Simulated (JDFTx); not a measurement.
**Geometry relaxation, with input and output: Y (part 1 of 2)**

Y (P6₃/mmc, 2 atoms in the cell), computed with Kohn-Sham DFT of a periodic cell, PBE with D3(BJ), PseudoDojo-SR-PBE-0.5-standard, no spin polarisation (JDFTx 1.7.0 (patched build)).

The structure derives from an entry of the Crystallography Open Database.

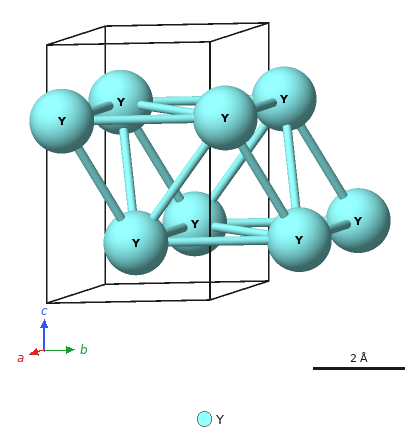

*The starting structure (ball-and-stick view of the cell of the calculation, repeated 2 × 2 × 1, seen at an oblique angle).*

Near neighbours in the crystal (not all of them lie inside the picture): Y has 12 Y at 3.56 to 3.65 Å.

Summary:

| quantity | value |
| --- | --- |
| outcome | converged |
| space group (tolerance 0.01 Å) | P6₃/mmc (194) |
| electrons treated | 22 |
| free energy | −2098.7469 eV |
| Fermi energy | 9.975 eV |
| gap on the k-point mesh | none (metallic) |
| pressure | 0.00 GPa |
| final volume | 63.10 Å³ |
| largest force (length of the vector) at the end | under 0.001 eV/Å |
| final cell | a = 3.600 Å, b = 3.600 Å, c = 5.622 Å, α = 90.00°, β = 90.00°, γ = 120.00° |
| hardware | 1 thread of Intel Xeon @ 2.90GHz (Ice Lake), 16 GiB of memory available, shared host |

The input:
```
lattice Hexagonal 6.8925870670 10.8292645298
coords-type Lattice
ion Y      0.6666666667     0.3333333333     0.7500000000 1
ion Y      0.3333333333     0.6666666667     0.2500000000 1

ion-species pseudo/Y.upf
elec-cutoff 36 288
elec-ex-corr gga-PBE
van-der-waals D3BJ
kpoint-folding 8 8 5
elec-smearing Fermi 0.0018374661
elec-n-bands 17
electronic-SCF nIterations 100 energyDiffThreshold 1e-09
electronic-minimize nIterations 30 energyDiffThreshold 1e-7
forces-output-coords Cartesian
lattice-minimize nIterations 40 energyDiffThreshold 1e-6

dump-name run.$VAR
dump End Ecomponents EigStats BandEigs Kpoints Forces Stress
```

Run as:
```bash
jdftx -c 1 -i Y.in -o Y.out
```

Log:
```
*************** JDFTx 1.7.0 (patched build) ***************

Input parsed successfully to the following command list (including defaults):
[... the input with its defaults ...]

---------- Setting up symmetries ----------

Found 24 point-group symmetries of the bravais lattice
Found 24 space-group symmetries with basis
Applied RMS atom displacement 3.97944e-10 bohrs to make symmetries exact.

---------- Initializing the Grid ----------
R =
[      6.89259     -3.44629            0  ]
[            0      5.96916            0  ]
[            0            0      10.8293  ]
unit cell volume = 445.548
G =
[   0.911586   0.526304         -0  ]
[          0    1.05261          0  ]
[          0         -0   0.580204  ]
Minimum fftbox size, Smin = [  56  56  84  ]
Chosen fftbox size, S = [  56  56  84  ]

---------- Initializing tighter grid for wavefunction operations ----------
R =
[      6.89259     -3.44629            0  ]
[            0      5.96916            0  ]
[            0            0      10.8293  ]
unit cell volume = 445.548
G =
[   0.911586   0.526304         -0  ]
[          0    1.05261          0  ]
[          0         -0   0.580204  ]
Minimum fftbox size, Smin = [  40  40  60  ]
Chosen fftbox size, S = [  40  40  60  ]

---------- Exchange Correlation functional ----------
Initalized PBE GGA exchange.
Initalized PBE GGA correlation.

---------- Setting up pseudopotentials ----------
Width of ionic core gaussian charges (only for fluid interactions / plotting) set to 0

Reading pseudopotential file 'pseudo/Y.upf':
  'Y' pseudopotential, 'PBE' functional
  Generated using ONCVPSP code by D. R. Hamann
  11 valence electrons, 4 orbitals, 6 projectors, 1001 radial grid points, with lMax = 2
    4S    l: 0   occupation:  2.0   eigenvalue: -1.763769
    4P    l: 1   occupation:  6.0   eigenvalue: -1.025920
    4D    l: 2   occupation:  1.0   eigenvalue: -0.092453
    5S    l: 0   occupation:  2.0   eigenvalue: -0.150767
  Core radius for overlap checks: 1.53 bohrs.

Initialized 1 species with 2 total atoms.

Folded 1 k-points by 8x8x5 to 320 k-points.

---------- Setting up k-points, bands, fillings ----------
Reduced to 30 k-points under symmetry.
Computing the number of bands and number of electrons
Calculating initial fillings.
nElectrons:  22.000000   nBands: 17   nStates: 30

----- Setting up reduced wavefunction bases (one per k-point) -----
average nbasis = 4596.028 , ideal nbasis = 4596.655

Initializing DFT-D3(BJ) calculator:
	Parameters set for gga-PBE functional
	s6:  1.000  s8:  0.787
	a1:  0.429  a2:  4.441
	Per-atom parameters loaded for:
	 Y:  sqrtQ[a0]:  7.972  Rcov[a0]:  2.778  CN: [ 0.00 1.92 2.89 ]

---------- Setting up ewald sum ----------
Optimum gaussian width for ewald sums = 2.714583 bohr.
Real space sum over 1521 unit cells with max indices [  6  6  4  ]
Reciprocal space sum over 2057 terms with max indices [  5  5  8  ]

Computing DFT-D3 correction:
# coordination-number Y 9.871 9.871
# diagonal-C6 Y 451.08 451.08
EvdW_6 =   -0.011584
EvdW_8 =   -0.012912

---------- Allocating electronic variables ----------
Initializing wave functions:  linear combination of atomic orbitals
Y pseudo-atom occupations:   s ( 2 2 )  p ( 6 )  d ( 1 )
	FillingsUpdate:  mu: +0.368358741  nElectrons: 22.000000
LCAOMinimize: Iter:   0  F: -77.0821865151888659  |grad|_K:  1.034e-04  alpha:  1.000e+00
	FillingsUpdate:  mu: +0.368004697  nElectrons: 22.000000
LCAOMinimize: Iter:   1  F: -77.0822471192715852  |grad|_K:  7.365e-06  alpha:  8.589e-01  linmin: -5.541e-03  cgtest:  6.291e-02
	FillingsUpdate:  mu: +0.367999003  nElectrons: 22.000000
LCAOMinimize: Iter:   2  F: -77.0822474140917251  |grad|_K:  5.515e-07  alpha:  8.212e-01  linmin: -6.401e-04  cgtest: -7.551e-04
	FillingsUpdate:  mu: +0.367997479  nElectrons: 22.000000
LCAOMinimize: Iter:   3  F: -77.0822474158876645  |grad|_K:  3.359e-08  alpha:  8.927e-01  linmin:  1.326e-03  cgtest: -1.902e-02
LCAOMinimize: Converged (|Delta F|<1.000000e-06 for 2 iters).

--------- Lattice Minimization ---------

Computing DFT-D3 correction:
# coordination-number Y 9.871 9.871
# diagonal-C6 Y 451.08 451.08
EvdW_6 =   -0.011584
EvdW_8 =   -0.012912

-------- Electronic minimization -----------
Will mix electronic density at each iteration.
	FillingsUpdate:  mu: +0.367997479  nElectrons: 22.000000
	FillingsUpdate:  mu: +0.354468133  nElectrons: 22.000000
SCF: Cycle:  0   F: -77.123824506986736   dF: -4.158e-02   |Residual|: 4.533e-02   |deigs|: 1.159e-02
	FillingsUpdate:  mu: +0.350969740  nElectrons: 22.000000
SCF: Cycle:  1   F: -77.126007272680098   dF: -2.183e-03   |Residual|: 2.818e-02   |deigs|: 9.063e-03
	FillingsUpdate:  mu: +0.347093828  nElectrons: 22.000000
SCF: Cycle:  2   F: -77.126837611792624   dF: -8.303e-04   |Residual|: 9.307e-03   |deigs|: 1.186e-02
	FillingsUpdate:  mu: +0.348342578  nElectrons: 22.000000
SCF: Cycle:  3   F: -77.126833273992418   dF: +4.338e-06   |Residual|: 7.231e-03   |deigs|: 4.437e-03
	FillingsUpdate:  mu: +0.347429805  nElectrons: 22.000000
SCF: Cycle:  4   F: -77.126889609450842   dF: -5.634e-05   |Residual|: 6.635e-04   |deigs|: 2.798e-03
	FillingsUpdate:  mu: +0.347334967  nElectrons: 22.000000
SCF: Cycle:  5   F: -77.126889750326455   dF: -1.409e-07   |Residual|: 1.303e-03   |deigs|: 3.427e-04
	FillingsUpdate:  mu: +0.347524158  nElectrons: 22.000000
SCF: Cycle:  6   F: -77.126892615286437   dF: -2.865e-06   |Residual|: 3.042e-04   |deigs|: 5.899e-04
	FillingsUpdate:  mu: +0.347479996  nElectrons: 22.000000
SCF: Cycle:  7   F: -77.126892925746048   dF: -3.105e-07   |Residual|: 9.270e-05   |deigs|: 1.318e-04
	FillingsUpdate:  mu: +0.347483450  nElectrons: 22.000000
SCF: Cycle:  8   F: -77.126893120667347   dF: -1.949e-07   |Residual|: 5.272e-05   |deigs|: 1.583e-05
	FillingsUpdate:  mu: +0.347487184  nElectrons: 22.000000
SCF: Cycle:  9   F: -77.126893205010816   dF: -8.434e-08   |Residual|: 1.943e-05   |deigs|: 1.322e-05
	FillingsUpdate:  mu: +0.347488668  nElectrons: 22.000000
SCF: Cycle: 10   F: -77.126893241048123   dF: -3.604e-08   |Residual|: 5.812e-06   |deigs|: 1.238e-05
	FillingsUpdate:  mu: +0.347488917  nElectrons: 22.000000
SCF: Cycle: 11   F: -77.126893258526621   dF: -1.748e-08   |Residual|: 3.324e-06   |deigs|: 1.124e-05
	FillingsUpdate:  mu: +0.347489279  nElectrons: 22.000000
SCF: Cycle: 12   F: -77.126893266596923   dF: -8.070e-09   |Residual|: 3.140e-06   |deigs|: 9.077e-06
	FillingsUpdate:  mu: +0.347489029  nElectrons: 22.000000
SCF: Cycle: 13   F: -77.126893270274820   dF: -3.678e-09   |Residual|: 1.934e-06   |deigs|: 6.249e-06
	FillingsUpdate:  mu: +0.347488905  nElectrons: 22.000000
SCF: Cycle: 14   F: -77.126893272025910   dF: -1.751e-09   |Residual|: 8.307e-07   |deigs|: 7.305e-06
	FillingsUpdate:  mu: +0.347488867  nElectrons: 22.000000
SCF: Cycle: 15   F: -77.126893272833527   dF: -8.076e-10   |Residual|: 4.700e-07   |deigs|: 7.172e-06
	FillingsUpdate:  mu: +0.347488869  nElectrons: 22.000000
SCF: Cycle: 16   F: -77.126893273254055   dF: -4.205e-10   |Residual|: 4.976e-07   |deigs|: 8.506e-06
SCF: Converged (|Delta E|<1.000000e-09 for 2 iters).

Setting wave functions to eigenvectors of Hamiltonian

Computing DFT-D3 correction:
# coordination-number Y 9.871 9.871
# diagonal-C6 Y 451.08 451.08
EvdW_6 =   -0.011584
EvdW_8 =   -0.012912
# Lattice vectors:
R =
[      6.89259     -3.44629            0  ]
[            0      5.96916            0  ]
[            0            0      10.8293  ]
unit cell volume = 445.548

# Strain tensor in Cartesian coordinates:
[            0            0            0  ]
[            0            0            0  ]
[            0            0            0  ]

# Stress tensor in Cartesian coordinates [Eh/a0^3]:
[  5.59302e-05            0            0  ]
[            0  5.59302e-05            0  ]
[            0            0  7.03486e-05  ]

# Ionic positions in lattice coordinates:
ion Y   0.666666666666667   0.333333333333333   0.750000000000000 1
ion Y   0.333333333333333   0.666666666666667   0.250000000000000 1

# Forces in Cartesian coordinates:
force Y  -0.000000000000000  -0.000000000000000   0.000000000000000 1
force Y   0.000000000000000   0.000000000000000   0.000000000000000 1

# Energy components:
   Eewald =      -57.6357669244657913
       EH =       13.2244269858868417
     Eloc =      -52.8699959216748141
      Enl =        8.5312008234294954
     EvdW =       -0.0244959224571348
      Exc =      -15.8861521431357922
 Exc_core =        4.4942131033948964
       KE =       23.0411593301793687
-------------------------------------
     Etot =      -77.1254106688429175
       TS =        0.0014826044111309
-------------------------------------
        F =      -77.1268932732540549

LatticeMinimize: Iter:   0  F: -77.126893273254055  |grad|_K:  6.175e-03

#--- Lowdin population analysis ---
# oxidation-state Y +0.061 +0.061

Computing DFT-D3 correction:
# coordination-number Y 9.887 9.887
# diagonal-C6 Y 451.08 451.08
EvdW_6 =   -0.011601
EvdW_8 =   -0.012930

-------- Electronic minimization -----------
Will mix electronic density at each iteration.
	FillingsUpdate:  mu: +0.347488869  nElectrons: 22.000000
	FillingsUpdate:  mu: +0.348057390  nElectrons: 22.000000
SCF: Cycle:  0   F: -77.126930776383247   dF: -3.954e-06   |Residual|: 8.917e-05   |deigs|: 5.248e-06
	FillingsUpdate:  mu: +0.348058891  nElectrons: 22.000000
SCF: Cycle:  1   F: -77.126930823171364   dF: -4.679e-08   |Residual|: 6.413e-05   |deigs|: 4.050e-06
	FillingsUpdate:  mu: +0.348062955  nElectrons: 22.000000
SCF: Cycle:  2   F: -77.126930841924960   dF: -1.875e-08   |Residual|: 2.519e-05   |deigs|: 1.096e-05
	FillingsUpdate:  mu: +0.348065539  nElectrons: 22.000000
SCF: Cycle:  3   F: -77.126930845144031   dF: -3.219e-09   |Residual|: 4.994e-06   |deigs|: 6.746e-06
	FillingsUpdate:  mu: +0.348065093  nElectrons: 22.000000
SCF: Cycle:  4   F: -77.126930846817245   dF: -1.673e-09   |Residual|: 6.242e-06   |deigs|: 3.900e-06
	FillingsUpdate:  mu: +0.348065542  nElectrons: 22.000000
SCF: Cycle:  5   F: -77.126930847257370   dF: -4.401e-10   |Residual|: 3.198e-06   |deigs|: 3.691e-06
	FillingsUpdate:  mu: +0.348065754  nElectrons: 22.000000
SCF: Cycle:  6   F: -77.126930847449970   dF: -1.926e-10   |Residual|: 2.125e-06   |deigs|: 7.490e-06
SCF: Converged (|Delta E|<1.000000e-09 for 2 iters).

Setting wave functions to eigenvectors of Hamiltonian

Computing DFT-D3 correction:
# coordination-number Y 9.887 9.887
# diagonal-C6 Y 451.08 451.08
EvdW_6 =   -0.011601
EvdW_8 =   -0.012930
LatticeMinimize: 	Wolfe criterion not satisfied: alpha: 1  (E-E0)/|gdotd0|: -0.985388  gdotd/gdotd0: 0.970678 (taking cubic step)

Computing DFT-D3 correction:
# coordination-number Y 9.920 9.920
# diagonal-C6 Y 451.08 451.08
EvdW_6 =   -0.011634
EvdW_8 =   -0.012968

-------- Electronic minimization -----------
Will mix electronic density at each iteration.
	FillingsUpdate:  mu: +0.348065754  nElectrons: 22.000000
	FillingsUpdate:  mu: +0.349205675  nElectrons: 22.000000
SCF: Cycle:  0   F: -77.127002484056561   dF: -1.603e-05   |Residual|: 2.062e-04   |deigs|: 9.191e-06
	FillingsUpdate:  mu: +0.349211356  nElectrons: 22.000000
SCF: Cycle:  1   F: -77.127002546528743   dF: -6.247e-08   |Residual|: 1.236e-04   |deigs|: 1.305e-05
	FillingsUpdate:  mu: +0.349221093  nElectrons: 22.000000
SCF: Cycle:  2   F: -77.127002576228008   dF: -2.970e-08   |Residual|: 1.888e-05   |deigs|: 2.413e-05
	FillingsUpdate:  mu: +0.349221940  nElectrons: 22.000000
SCF: Cycle:  3   F: -77.127002581808000   dF: -5.580e-09   |Residual|: 8.531e-06   |deigs|: 2.669e-06
	FillingsUpdate:  mu: +0.349222644  nElectrons: 22.000000
SCF: Cycle:  4   F: -77.127002584701287   dF: -2.893e-09   |Residual|: 1.979e-06   |deigs|: 4.397e-06
	FillingsUpdate:  mu: +0.349222569  nElectrons: 22.000000
SCF: Cycle:  5   F: -77.127002585429011   dF: -7.277e-10   |Residual|: 2.087e-06   |deigs|: 2.137e-06
	FillingsUpdate:  mu: +0.349222776  nElectrons: 22.000000
SCF: Cycle:  6   F: -77.127002585835982   dF: -4.070e-10   |Residual|: 1.243e-06   |deigs|: 5.007e-06
SCF: Converged (|Delta E|<1.000000e-09 for 2 iters).

Setting wave functions to eigenvectors of Hamiltonian

Computing DFT-D3 correction:
# coordination-number Y 9.920 9.920
# diagonal-C6 Y 451.08 451.08
EvdW_6 =   -0.011634
EvdW_8 =   -0.012968
LatticeMinimize: 	Wolfe criterion not satisfied: alpha: 3  (E-E0)/|gdotd0|: -2.86674  gdotd/gdotd0: 0.910539 (taking cubic step)

Computing DFT-D3 correction:
# coordination-number Y 9.984 9.984
# diagonal-C6 Y 451.08 451.08
EvdW_6 =   -0.011700
EvdW_8 =   -0.013042

-------- Electronic minimization -----------
Will mix electronic density at each iteration.
	FillingsUpdate:  mu: +0.349222776  nElectrons: 22.000000
	FillingsUpdate:  mu: +0.351511841  nElectrons: 22.000000
SCF: Cycle:  0   F: -77.127131975358594   dF: -6.425e-05   |Residual|: 4.169e-04   |deigs|: 1.299e-05
	FillingsUpdate:  mu: +0.351523377  nElectrons: 22.000000
SCF: Cycle:  1   F: -77.127132216734381   dF: -2.414e-07   |Residual|: 2.581e-04   |deigs|: 2.635e-05
	FillingsUpdate:  mu: +0.351542338  nElectrons: 22.000000
SCF: Cycle:  2   F: -77.127132309219476   dF: -9.249e-08   |Residual|: 2.675e-05   |deigs|: 4.348e-05
	FillingsUpdate:  mu: +0.351542858  nElectrons: 22.000000
SCF: Cycle:  3   F: -77.127132335759001   dF: -2.654e-08   |Residual|: 2.097e-05   |deigs|: 4.472e-06
	FillingsUpdate:  mu: +0.351545147  nElectrons: 22.000000
SCF: Cycle:  4   F: -77.127132346363410   dF: -1.060e-08   |Residual|: 7.138e-06   |deigs|: 7.163e-06
	FillingsUpdate:  mu: +0.351545993  nElectrons: 22.000000
SCF: Cycle:  5   F: -77.127132350284526   dF: -3.921e-09   |Residual|: 1.671e-06   |deigs|: 3.881e-06
	FillingsUpdate:  mu: +0.351545989  nElectrons: 22.000000
SCF: Cycle:  6   F: -77.127132352179743   dF: -1.895e-09   |Residual|: 1.919e-06   |deigs|: 2.653e-06
	FillingsUpdate:  mu: +0.351546135  nElectrons: 22.000000
SCF: Cycle:  7   F: -77.127132352727045   dF: -5.473e-10   |Residual|: 1.436e-06   |deigs|: 2.864e-06
	FillingsUpdate:  mu: +0.351546204  nElectrons: 22.000000
SCF: Cycle:  8   F: -77.127132353086097   dF: -3.591e-10   |Residual|: 1.696e-06   |deigs|: 3.841e-06
SCF: Converged (|Delta E|<1.000000e-09 for 2 iters).

Setting wave functions to eigenvectors of Hamiltonian

Computing DFT-D3 correction:
# coordination-number Y 9.984 9.984
# diagonal-C6 Y 451.08 451.08
EvdW_6 =   -0.011700
EvdW_8 =   -0.013042
# Lattice vectors:
R =
[      6.87199       -3.436            0  ]
[            0      5.95132            0  ]
[            0            0      10.7886  ]
unit cell volume = 441.225
```
